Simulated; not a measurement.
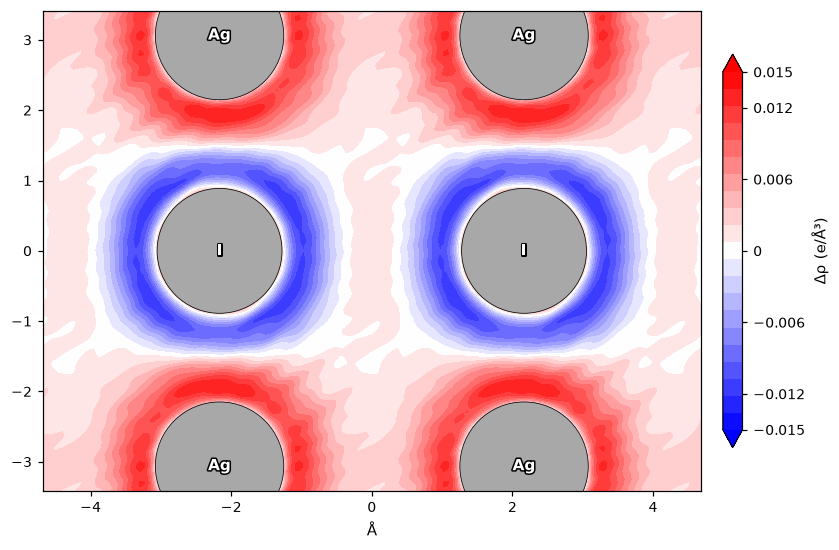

AgI. Difference of the valence pseudo-densities of two functionals at the same geometry, on the (101̄) plane of the calculation cell: LDA less r2SCAN.

Both computed with an electronic-structure code (plane waves, PAW), on the same k-point mesh. Grey discs cover the atomic cores.

### What does the difference map show?

Against r2SCAN, LDA gives more density around Ag (+0.011 e/Å³ on average at 1.1 Å from the nucleus) and less density around I (−0.008 e/Å³ on average at 1.0 Å from the nucleus).

Timing: of two timed runs behind this (inputs of 2 atoms), the shorter took 2.9 s of wall time and the longer 7.4 s, on 2 threads of Arm Neoverse N1. The hosts were shared with other jobs. The program was a development build.
